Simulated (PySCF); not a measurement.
**GaAs: tune calculation**

- system: GaAs (F-43m, 2 atoms in the cell)
- method: Kohn-Sham DFT of a periodic cell in Gaussian orbitals, PBEsol, DZVP-MOLOPT-SR/GTH-PBE, no spin polarisation (PySCF 2.14.0)

The structure derives from an entry of the Crystallography Open Database. It belongs to a series of runs on one base structure; here: coulomb method = fft.

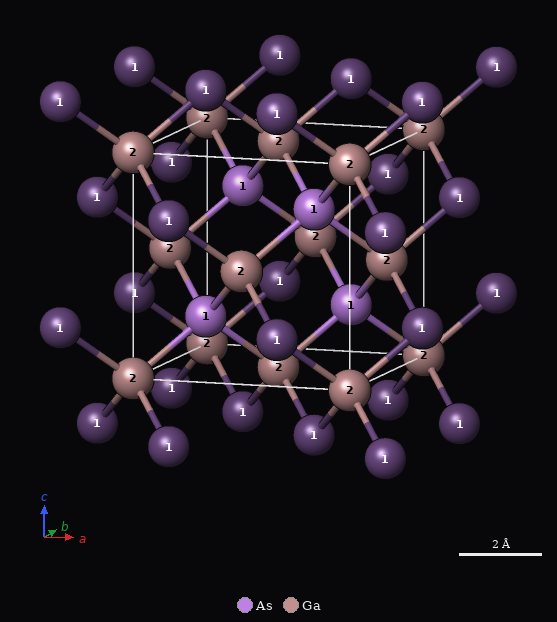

Figure 1. The structure as given in the input (ball-and-stick view of the cell 4 times as large as that of the calculation, set on its symmetry axes, seen slightly off an axis; neighbours outside the cell are drawn fainter; atoms are numbered from 1 in the order of the input). Near neighbours in the crystal (not all of them lie inside the picture): As has 4 Ga at 2.45 Å; Ga has 4 As at 2.45 Å.

### Key numbers

- outcome: converged
- space group (tolerance 0.01 Å): F-43m (216)
- electrons treated: 18
- free energy: −2196.5754 eV
- total energy: −2196.5739 eV
- Fermi energy: 7.127 eV
- gap on the k-point mesh: 0.37 eV
- hardware: 4 threads of Arm Neoverse N1, 90 GiB of memory available, host not shared
- wall time: 3.1 min (CPU time 12 min)
- peak memory: 5.2 GiB

Points of doubt noted for this run: density mesh low for hard elements. The k-point mesh may be coarse for a cell of this size, so the results may not be converged.

### Input file
```python
import json
import numpy as np
from pyscf.pbc import gto, scf, dft, df

cell = gto.Cell()
cell.a = '''
  0.0000000000    2.8268500000    2.8268500000
  2.8268500000    0.0000000000    2.8268500000
  2.8268500000    2.8268500000    0.0000000000'''
cell.atom = '''
As   4.2402750000    4.2402750000    4.2402750000
Ga   0.0000000000    0.0000000000    0.0000000000'''
cell.unit = 'A'
cell.basis = {'As': 'DZVP-MOLOPT-SR-GTH-q5', 'Ga': 'DZVP-MOLOPT-SR-GTH-q13'}
cell.pseudo = {'As': 'GTH-PBE-q5', 'Ga': 'GTH-PBE-q13'}
cell.ke_cutoff = 150  # hartree
cell.exp_to_discard = 0.02
cell.precision = 1e-08
cell.max_memory = 26880  # MB
cell.verbose = 4
cell.build()

res = {}
kpts = cell.make_kpts([3, 3, 3])
mf = dft.KRKS(cell, kpts, xc='pbesol')
mf = mf.smearing(sigma=0.00183747, method='fermi')  # hartree
mf.conv_tol = 1e-07
mf.max_cycle = 60

mf.kernel()
res.update(converged=bool(mf.converged), e_tot=mf.e_tot, nelec=cell.nelectron, nao=cell.nao, mesh=list(map(int, cell.mesh)), a=cell.lattice_vectors().tolist(), coords=cell.atom_coords().tolist(),
           mo_energy=[np.real(x).tolist() for x in mf.mo_energy], mo_occ=[np.real(x).tolist() for x in mf.mo_occ])
res.update(e_free=mf.e_free, e_zero=mf.e_zero)
res.update(kpts=cell.get_scaled_kpts(kpts).tolist())
res['parts'] = {k: float(np.real(v)) for k, v in mf.scf_summary.items() if np.isscalar(v)}
json.dump(res, open('results.json', 'w'))
if not mf.converged:
    raise SystemExit('SCF not converged')

print('levels (eV)')
for i, kp in enumerate(res['kpts'][:40]):
    print('k %7.4f %7.4f %7.4f  ' % tuple(kp), ' '.join('%.3f' % (x * 27.211386) for x in res['mo_energy'][i][:14]))

# Mulliken populations
dm, s = np.asarray(mf.make_rdm1()), np.asarray(mf.get_ovlp())
sites = cell.aoslice_by_atom()[:, 2:]
tot = np.einsum('kij,kji->i', dm, s).real / len(kpts)
res['mulliken'] = [cell.atom_charge(i) - tot[a0:a1].sum() for i, (a0, a1) in enumerate(sites)]
print('Mulliken charges', np.round(res['mulliken'], 5))
res['meta_lowdin'] = mf.mulliken_meta()[1].tolist()
res['done'] = True
json.dump(res, open('results.json', 'w'))
```

Launch command:
```bash
OMP_NUM_THREADS=4 python -u run.py > log
```

### The program's output
```
Discarded 0 diffused primitive functions, 0 contracted functions

PySCF version 2.14.0

[INPUT] verbose = 4
[INPUT] num. atoms = 2
[INPUT] num. electrons = 18
[INPUT] charge = 0
[INPUT] spin (= nelec alpha-beta = 2S) = 0
[INPUT] symmetry False subgroup None
[INPUT] Mole.unit = A
[INPUT] Symbol           X                Y                Z      unit          X                Y                Z       unit  Magmom
[INPUT]  1 As     4.240275000000   4.240275000000   4.240275000000 AA    8.012958442840   8.012958442840   8.012958442840 Bohr   0.0
[INPUT]  2 Ga     0.000000000000   0.000000000000   0.000000000000 AA    0.000000000000   0.000000000000   0.000000000000 Bohr   0.0

nuclear repulsion = -46.5050576623938
number of shells = 7
number of NR pGTOs = 132
number of NR cGTOs = 38
basis = {'As': 'DZVP-MOLOPT-SR-GTH-q5', 'Ga': 'DZVP-MOLOPT-SR-GTH-q13'}
ecp = {}
lattice vectors  a1 [0.000000000, 5.341972295, 5.341972295]
                 a2 [5.341972295, 0.000000000, 5.341972295]
                 a3 [5.341972295, 5.341972295, 0.000000000]
dimension = 3
low_dim_ft_type = None
Cell volume = 304.884
exp_to_discard = 0.02
rcut = 29.926243700638466 (nimgs = [5 5 5])
precision = 1e-08
pseudo = {'As': 'GTH-PBE-q5', 'Ga': 'GTH-PBE-q13'}
ke_cutoff = 150
    = [43 43 43] mesh (79507 PWs)

******** <class 'pyscf.pbc.scf.smearing.SmearingKRKS'> ********
method = SmearingKRKS
initial guess = minao
damping factor = 0
level_shift factor = 0
DIIS = <class 'pyscf.scf.diis.CDIIS'>
diis_start_cycle = 1
diis_space = 8
diis_damp = 0
SCF conv_tol = 1e-07
SCF conv_tol_grad = None
SCF max_cycles = 60
direct_scf = True
direct_scf_tol = 1e-13

******** PBC SCF flags ********
N kpts = 27
Exchange divergence treatment (exxdiv) = ewald
    madelung (= occupied orbital energy shift) = 0.14304523437939862
    Total energy shift due to Ewald probe charge = -1/2 * Nelec*madelung = -1.28740710941
Smearing method = fermi
DF object = <pyscf.pbc.df.fft.FFTDF object>
XC functionals = pbesol
small_rho_cutoff = 0
Uniform grid, mesh = [43 43 43]
Set gradient conv threshold to 0.000316228
nelec by numeric integration = 17.999999958012005
init E= -80.7058240065211
    sigma = 0.00183747  Optimized mu = 0.26528845397  entropy = 0.00363465461963
nelec by numeric integration = 18.000000000003475
    Total E(T) = -80.70896551974  Free energy = -80.7089721983088  E0 = -80.7089688590244
cycle= 1 E= -80.70896551974  delta_E= -0.00314  |g|= 0.951  |ddm|= 12.2
    sigma = 0.00183747  Optimized mu = 0.263412716763  entropy = 0.127990853793
nelec by numeric integration = 18.000000000003563
    Total E(T) = -80.7029399914218  Free energy = -80.7031751707759  E0 = -80.7030575810989
cycle= 2 E= -80.7029399914218  delta_E= 0.00603  |g|= 1.04  |ddm|= 4.72
    sigma = 0.00183747  Optimized mu = 0.260691463676  entropy = 0.0260736156816
nelec by numeric integration = 18.000000000003517
    Total E(T) = -80.7225437895953  Free energy = -80.7225916990819  E0 = -80.7225677443386
cycle= 3 E= -80.7225437895953  delta_E= -0.0196  |g|= 0.0541  |ddm|= 2.95
    sigma = 0.00183747  Optimized mu = 0.261999039665  entropy = 0.0302228286905
nelec by numeric integration = 18.000000000003514
    Total E(T) = -80.7226016360104  Free energy = -80.7226571695515  E0 = -80.722629402781
cycle= 4 E= -80.7226016360104  delta_E= -5.78e-05  |g|= 0.00514  |ddm|= 0.174
    sigma = 0.00183747  Optimized mu = 0.261930171972  entropy = 0.0297671434176
nelec by numeric integration = 18.000000000003517
    Total E(T) = -80.7226031998555  Free energy = -80.7226578960886  E0 = -80.722630547972
cycle= 5 E= -80.7226031998555  delta_E= -1.56e-06  |g|= 0.000288  |ddm|= 0.0178
    sigma = 0.00183747  Optimized mu = 0.261918290422  entropy = 0.0297902304909
nelec by numeric integration = 18.000000000003517
    Total E(T) = -80.7226031593211  Free energy = -80.7226578979759  E0 = -80.7226305286485
cycle= 6 E= -80.7226031593211  delta_E= 4.05e-08  |g|= 6.13e-06  |ddm|= 0.00109
    sigma = 0.00183747  Optimized mu = 0.261918788437  entropy = 0.0297905637774
nelec by numeric integration = 18.000000000003517
    Total E(T) = -80.722603158709  Free energy = -80.7226578979762  E0 = -80.7226305283426
Extra cycle  E= -80.722603158709  delta_E= 6.12e-10  |g|= 5.45e-06  |ddm|= 3.37e-05
converged SCF energy = -80.722603158709
levels (eV)
k  0.0000  0.0000  0.0000   -7.979 -7.979 -7.979 -7.900 -7.900 -5.888 6.916 6.916 6.916 7.282 10.488 10.488 10.488 17.634
k -0.0000 -0.0000  0.3333   -8.037 -7.963 -7.963 -7.897 -7.897 -4.727 1.386 5.939 5.939 7.960 11.535 11.535 14.227 17.462
k -0.0000 -0.0000  0.6667   -8.037 -7.963 -7.963 -7.897 -7.897 -4.727 1.386 5.939 5.939 7.960 11.535 11.535 14.227 17.462
k  0.0000  0.3333 -0.0000   -8.037 -7.963 -7.963 -7.897 -7.897 -4.727 1.386 5.939 5.939 7.960 11.535 11.535 14.227 17.462
k -0.0000  0.3333  0.3333   -8.064 -7.941 -7.941 -7.918 -7.888 -4.308 1.420 4.593 4.593 8.289 9.522 14.994 14.994 15.939
k -0.0000  0.3333  0.6667   -8.068 -7.948 -7.940 -7.907 -7.895 -3.517 0.274 2.793 4.873 8.990 12.759 14.137 14.550 14.933
k  0.0000  0.6667 -0.0000   -8.037 -7.963 -7.963 -7.897 -7.897 -4.727 1.386 5.939 5.939 7.960 11.535 11.535 14.227 17.462
k  0.0000  0.6667  0.3333   -8.068 -7.948 -7.940 -7.907 -7.895 -3.517 0.274 2.793 4.873 8.990 12.759 14.137 14.550 14.933
k -0.0000  0.6667  0.6667   -8.064 -7.941 -7.941 -7.918 -7.888 -4.308 1.420 4.593 4.593 8.289 9.522 14.994 14.994 15.939
k  0.3333  0.0000  0.0000   -8.037 -7.963 -7.963 -7.897 -7.897 -4.727 1.386 5.939 5.939 7.960 11.535 11.535 14.227 17.462
k  0.3333 -0.0000  0.3333   -8.064 -7.941 -7.941 -7.918 -7.888 -4.308 1.420 4.593 4.593 8.289 9.522 14.994 14.994 15.939
k  0.3333 -0.0000  0.6667   -8.068 -7.948 -7.940 -7.907 -7.895 -3.517 0.274 2.793 4.873 8.990 12.759 14.137 14.550 14.933
k  0.3333  0.3333 -0.0000   -8.064 -7.941 -7.941 -7.918 -7.888 -4.308 1.420 4.593 4.593 8.289 9.522 14.994 14.994 15.939
k  0.3333  0.3333  0.3333   -8.037 -7.963 -7.963 -7.897 -7.897 -4.727 1.386 5.939 5.939 7.960 11.535 11.535 14.227 17.462
k  0.3333  0.3333  0.6667   -8.067 -7.948 -7.940 -7.907 -7.895 -3.517 0.274 2.793 4.873 8.990 12.759 14.137 14.550 14.933
k  0.3333  0.6667 -0.0000   -8.068 -7.948 -7.940 -7.907 -7.895 -3.517 0.274 2.793 4.873 8.990 12.759 14.137 14.550 14.933
k  0.3333  0.6667  0.3333   -8.067 -7.948 -7.940 -7.907 -7.895 -3.517 0.274 2.793 4.873 8.990 12.759 14.137 14.550 14.933
k  0.3333  0.6667  0.6667   -8.067 -7.948 -7.940 -7.907 -7.895 -3.517 0.274 2.793 4.873 8.990 12.759 14.137 14.550 14.933
k  0.6667  0.0000  0.0000   -8.037 -7.963 -7.963 -7.897 -7.897 -4.727 1.386 5.939 5.939 7.960 11.535 11.535 14.227 17.462
k  0.6667  0.0000  0.3333   -8.068 -7.948 -7.940 -7.907 -7.895 -3.517 0.274 2.793 4.873 8.990 12.759 14.137 14.550 14.933
k  0.6667 -0.0000  0.6667   -8.064 -7.941 -7.941 -7.918 -7.888 -4.308 1.420 4.593 4.593 8.289 9.522 14.994 14.994 15.939
k  0.6667  0.3333  0.0000   -8.068 -7.948 -7.940 -7.907 -7.895 -3.517 0.274 2.793 4.873 8.990 12.759 14.137 14.550 14.933
k  0.6667  0.3333  0.3333   -8.067 -7.948 -7.940 -7.907 -7.895 -3.517 0.274 2.793 4.873 8.990 12.759 14.137 14.550 14.933
k  0.6667  0.3333  0.6667   -8.067 -7.948 -7.940 -7.907 -7.895 -3.517 0.274 2.793 4.873 8.990 12.759 14.137 14.550 14.933
k  0.6667  0.6667 -0.0000   -8.064 -7.941 -7.941 -7.918 -7.888 -4.308 1.420 4.593 4.593 8.289 9.522 14.994 14.994 15.939
k  0.6667  0.6667  0.3333   -8.067 -7.948 -7.940 -7.907 -7.895 -3.517 0.274 2.793 4.873 8.990 12.759 14.137 14.550 14.933
k  0.6667  0.6667  0.6667   -8.037 -7.963 -7.963 -7.897 -7.897 -4.727 1.386 5.939 5.939 7.960 11.535 11.535 14.227 17.462
Mulliken charges [-0.21438  0.21438]
 ** Mulliken pop on meta-lowdin orthogonal AOs **
 ** Mulliken pop  **
pop of  0 As 4s           1.48606
pop of  0 As 5s           0.00033
pop of  0 As 4px          1.18445
pop of  0 As 4py          1.18445
pop of  0 As 4pz          1.18445
pop of  0 As 5px          0.00044
pop of  0 As 5py          0.00044
pop of  0 As 5pz          0.00044
pop of  0 As 4dxy         0.00227
pop of  0 As 4dyz         0.00227
pop of  0 As 4dz^2        0.00111
pop of  0 As 4dxz         0.00227
pop of  0 As 4dx2-y2      0.00111
pop of  1 Ga 4s           1.11000
pop of  1 Ga 5s           0.00091
pop of  1 Ga 4px          0.61056
pop of  1 Ga 4py          0.61056
pop of  1 Ga 4pz          0.61056
pop of  1 Ga 5px          0.00062
pop of  1 Ga 5py          0.00062
pop of  1 Ga 5pz          0.00062
pop of  1 Ga 3dxy         1.99923
pop of  1 Ga 3dyz         1.99923
pop of  1 Ga 3dz^2        1.99950
pop of  1 Ga 3dxz         1.99923
pop of  1 Ga 3dx2-y2      1.99950
pop of  1 Ga 4dxy         0.00150
pop of  1 Ga 4dyz         0.00150
pop of  1 Ga 4dz^2        0.00111
pop of  1 Ga 4dxz         0.00150
pop of  1 Ga 4dx2-y2      0.00111
pop of  1 Ga 4f-3         0.00029
pop of  1 Ga 4f-2         0.00027
pop of  1 Ga 4f-1         0.00031
pop of  1 Ga 4f+0         0.00025
pop of  1 Ga 4f+1         0.00031
pop of  1 Ga 4f+2         0.00034
pop of  1 Ga 4f+3         0.00029
 ** Mulliken atomic charges  **
charge of    0As =     -0.05010
charge of    1Ga =      0.05010
```
